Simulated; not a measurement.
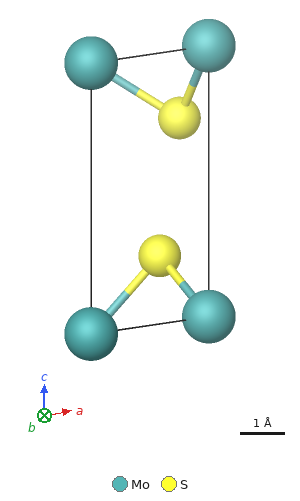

Starting frame of a dynamics run of a 3-atom cell of MoS$_{2}$ (built on the measured structure type). Style: ball-and-stick. Shown: the reduced simulation cell, along the b axis. Bonds to atoms that aren't drawn are left out. Lengths and directions refer to the drawn axes.

Theory: DFT, PBE, plane waves, PAW.

Input
```yaml
crystal:
  lattice:
    - [1.5875903435, 0.9165957122, 6.193928007]
    - [-1.5875903435, 0.9165957122, 6.193928007]
    - [0.0, -1.8331914244, 6.193928007]
  atoms:
    - { symbol: Mo, position: [9.65174e-05, 9.65174e-05, 9.65174e-05] }
    - { symbol: S, position: [0.2497906771, 0.2497906771, 0.2497906771] }
    - { symbol: S, position: [0.4171128055, 0.4171128055, 0.4171128055] }
kpoints:
  mp_grid: { grid: [6, 6, 6] }
hamiltonian:
  xc: pbe
scf:
  occupations: { method: fermi_dirac, width: 0.02 }
md:
  ensemble: nvt_langevin
  temperature: 200
  timestep: 2.0
  n_steps: 40
  initial_velocities: maxwell_boltzmann
  seed: 729
```

Run as
```bash
dft run input.yaml --threads 4 --pin off --max-ram 3686MiB --backend cpu --events-out ev --progress --plain --runs-dir out
```

### What does the trajectory do?

The mean temperature in the second half is 191 K (standard deviation 42 K). The potential energy still changes at the end, so equilibrium isn't shown. The potential energy in the second half lies on average 12.8 meV per atom above the first frame. Root-mean-square distances from the starting positions over the second half, with the common drift of all atoms taken out: S 0.05 Å, Mo 0.02 Å. The run lasts only 80 fs, too short to tell vibration from diffusion.

Along the run (each row but the first and the last is the mean over the interval that it begins):

| time (fs) | potential energy (meV/atom) | T (K) |
| --- | --- | --- |
| 0.0 | 0.0 | 133 |
| 8.0 | 8.2 | 94 |
| 16.0 | 17.1 | 75 |
| 24.0 | 20.4 | 79 |
| 32.0 | 14.4 | 128 |
| 40.0 | 7.9 | 180 |
| 48.0 | 6.3 | 253 |
| 56.0 | 11.7 | 212 |
| 64.0 | 19.0 | 162 |
| 72.0 | 18.7 | 152 |
| 80.0 | 15.1 | 171 |

The paths of the atoms, magnified 10 times:

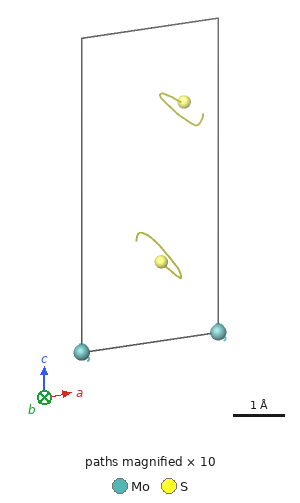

The PBE dynamics run behind this (3 atoms in its input) needed 2 min of wall time on 4 threads of Arm Neoverse N1, with a peak memory of 0.49 GiB. The host was shared, and the program was a development build.
